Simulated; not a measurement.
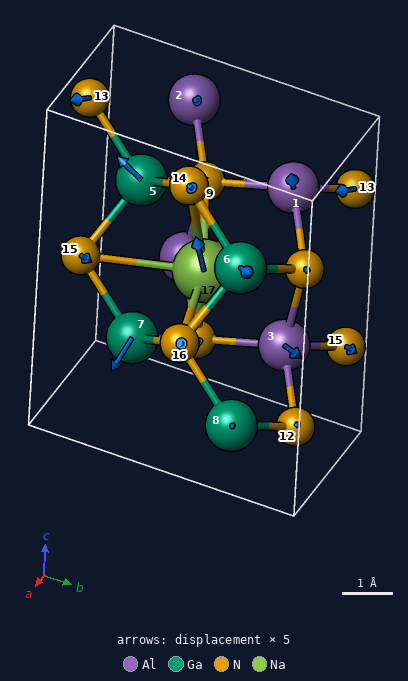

A relaxation of a defect cell of composition NaAl$_{4}$Ga$_{4}$N$_{8}$ (cell charge +1). The starting structure is drawn; blue arrows show the displacements, 5 times their true length.

Style: ball-and-stick. Shown: the cell of the calculation (origin shifted), slightly off an axis.

Case: Na interstitial, charge +1, atoms relaxed.

Method: DFT PBE, scalar-relativistic, plane waves, PAW.

Input file:
```yaml
crystal:
  lattice:
    - [1.5861104019, -2.7472238026, 5.1427755772]
    - [1.5861104019, -2.7472238026, -5.1427755772]
    - [3.1722208039, 5.4944476051, 0.0]
  atoms:
    - { symbol: Al, position: [0.9996476939, 0.0003523061, 0.5] }
    - { symbol: Al, position: [0.4996476939, 0.5003523061, 0.5] }
    - { symbol: Al, position: [0.9996476939, 0.0003523061, 0.0] }
    - { symbol: Al, position: [0.4996476939, 0.5003523061, 0.0] }
    - { symbol: Ga, position: [0.9153021888, 0.4180311446, 0.3333333333] }
    - { symbol: Ga, position: [0.4153021888, 0.9180311446, 0.3333333333] }
    - { symbol: Ga, position: [0.9153021888, 0.4180311446, 0.8333333333] }
    - { symbol: Ga, position: [0.4153021888, 0.9180311446, 0.8333333333] }
    - { symbol: "N", position: [0.7224983811, 0.6108349522, 0.3333333333] }
    - { symbol: "N", position: [0.2224983811, 0.1108349522, 0.3333333333] }
    - { symbol: "N", position: [0.7224983811, 0.6108349522, 0.8333333333] }
    - { symbol: "N", position: [0.2224983811, 0.1108349522, 0.8333333333] }
    - { symbol: "N", position: [0.8140850745, 0.1859149255, 0.5] }
    - { symbol: "N", position: [0.3140850745, 0.6859149255, 0.5] }
    - { symbol: "N", position: [0.8140850745, 0.1859149255, 0.0] }
    - { symbol: "N", position: [0.3140850745, 0.6859149255, 0.0] }
    - { symbol: Na, position: [0.9698864829, 0.6811098577, 0.1364221823] }
total_charge: 1
basis:
  ecutwfc: 420
  xc_grid: 2
kpoints:
  mp_grid: { grid: [2, 2, 2], shift: [0.5, 0.5, 0.5] }
hamiltonian:
  xc: pbe
scf:
  occupations: { method: gaussian, width: 0.02 }
output:
  forces: true
  stress: false
  eigenvalues: true
  write_density: true
  write_potential: true
  elf: true
  volumetric_format: npy
relax:
  adjacent_minimum: "off"
  f_tol: 0.02
  max_steps: 60
```

Launched with:
```bash
dft run input.yaml --threads 4 --pin off --max-ram 10240MiB --backend cpu --events-out ev --progress --plain --runs-dir out
```

What happened in the run?

Answer. The atom that moves furthest is Na17 (0.18 Å roughly along [2 0 3]). Largest moves by element: Na 0.18 Å, Ga 0.17 Å, N 0.12 Å, Al 0.10 Å. The lattice vectors keep their values. Some distances before and after: Al3–Na17 2.269 → 2.515 Å, N14–Na17 2.653 → 2.421 Å, Ga7–Na17 1.981 → 2.210 Å, N11–Na17 1.899 → 2.119 Å. Among the angles between lasting bonds that change: Ga6–N16–Ga7 108.8° → 119.5°, Ga5–N14–Ga6 108.8° → 119.2°, N9–Na17–N16 158.5° → 167.2°. After 4 geometry steps the energy has fallen by 1.812 eV per cell of the calculation. The largest force component goes from 4.9 to 0.013 eV/Å.

Limits of the set-up: the periodic images lie only 6.0 Å apart, so the values are limited by the cell's size; the cell is charged, on a uniform background, and energies carry no finite-size correction.

A run of the PBE relaxation behind this (17 atoms in its input) took 10 s of wall time on 4 threads of Intel Xeon Platinum 8488C (Sapphire Rapids), with a peak memory of 0.65 GiB. The host was shared, and the program was a development build.
